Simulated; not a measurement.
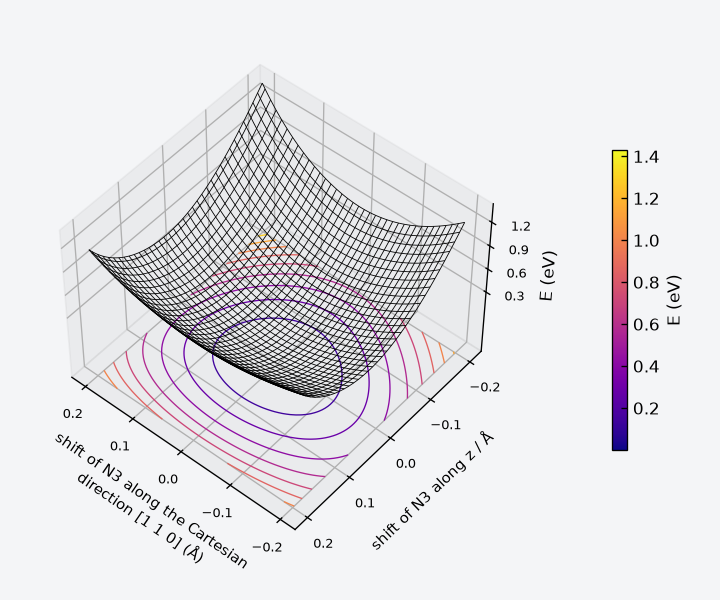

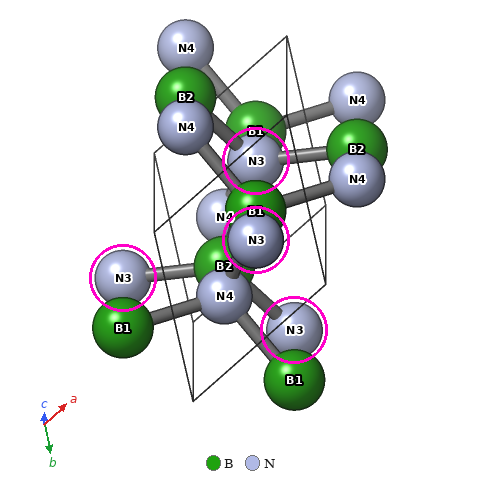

Energy landscape of BN (P6_3mc, No. 186; 4 atoms in the cell). Atom N3 is moved over a plane while all other atoms and the cell stay fixed (its periodic images move with it) (x along [1 0 0], y along [1 2 0], z along [0 0 1] of the conventional cell). The first coordinate is: shift of N3 along the Cartesian direction [1 1 0]; the second: shift of N3 along z. The scan uses a 5 × 5 grid. Points are written as (first, second). Energies: eV per cell, counted from the lowest grid point. The reference cell is the one listed in the database, not relaxed at this level. Theory: DFT PBEsol, scalar-relativistic, plane waves, PAW. Settings: cutoff 650 eV, k-mesh 12×12×6 in the order of the run's cell vectors, gaussian smearing 0.05 eV, no spin polarisation.

Drawn: a relief with its contours projected below. Between grid points the surface is interpolated. The second picture is the structure at the lowest point

What does the map say about the system?

Answer. The lowest grid point is at (0.0 Å, 0.0 Å). It is the only kind of minimum in the scanned range. The highest grid point, (0.2 Å, −0.2 Å), lies 1.43 eV above the lowest. Fitted over the points near the minimum, the curvatures are about 25 and 36 eV/Å² along the soft and the stiff direction.

Grid values (eV):

```tsv
second ↓, first →	−0.2	−0.1	0.0	0.1	0.2
0.2	1.08	0.93	0.87	0.94	1.17
0.1	0.52	0.29	0.20	0.30	0.63
0.0	0.42	0.11	0.00	0.13	0.57
−0.1	0.68	0.31	0.17	0.33	0.86
−0.2	1.22	0.78	0.62	0.81	1.43
```
